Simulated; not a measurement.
System: ZnO, space group P6_3mc (No. 186).

Starting cell:
```
CELL_PARAMETERS angstrom
3.24940 0.00000 0.00000
-1.62470 2.81410 0.00000
0.00000 0.00000 5.20380
ATOMIC_POSITIONS crystal
Zn 0.33333 0.66667 0.00000
Zn 0.66667 0.33333 0.50000
O 0.33333 0.66667 0.38210
O 0.66667 0.33333 0.88210
```

How it was computed, with an electronic-structure code: periodic Kohn-Sham DFT of a crystal at fixed atoms, scaled to the stated factor times the given cell; pressure positive in compression. Level: LDA.

```json
{"setting": "method", "value": "all-electron PAW"}
{"setting": "relativity", "value": "scalar"}
{"setting": "k mesh", "value": "8×8×5"}
{"setting": "occupations", "value": "Fermi–Dirac"}
{"setting": "smearing width", "value": "0.01 eV"}
{"setting": "nucleus", "value": "Gaussian"}
```

V(given) is 11.90 Å³/atom.

Predict the pressure and largest field gradient Vzz against V/V(given). The V/V(given) takes the values 0.96, 0.99, 1.02, 1.06.

The pressure falls from −1.2 GPa at V/V(given) 0.96 to −13.6 GPa at 1.06. The largest field gradient Vzz falls from 0.755 1e21 V/m² at V/V(given) 0.96 to 0.666 1e21 V/m² at 1.06.

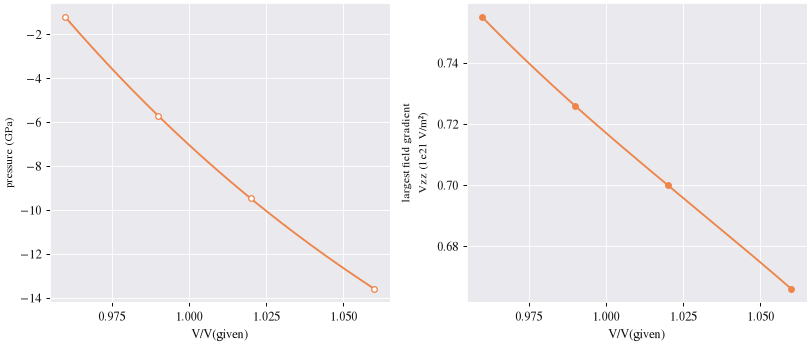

Note: the volumes run don't bracket the minimum of the energy, so any equilibrium value is extrapolated; the atomic fractions, and in a volume scan the shape, are frozen while scaling, which makes layered, chain and framework solids too stiff.

Run times: 4 timed runs behind this (inputs of 4 atoms) took 6.4 to 7.9 s of wall time each, on one thread of AMD EPYC 9R45 (Zen 5). Launch command: `dft run input.yaml --threads 1 --pin off --max-ram 4096MiB --backend cpu --events-out ev --progress --plain --runs-dir out`. The hosts were shared, so the times are rough. The program was a development build.
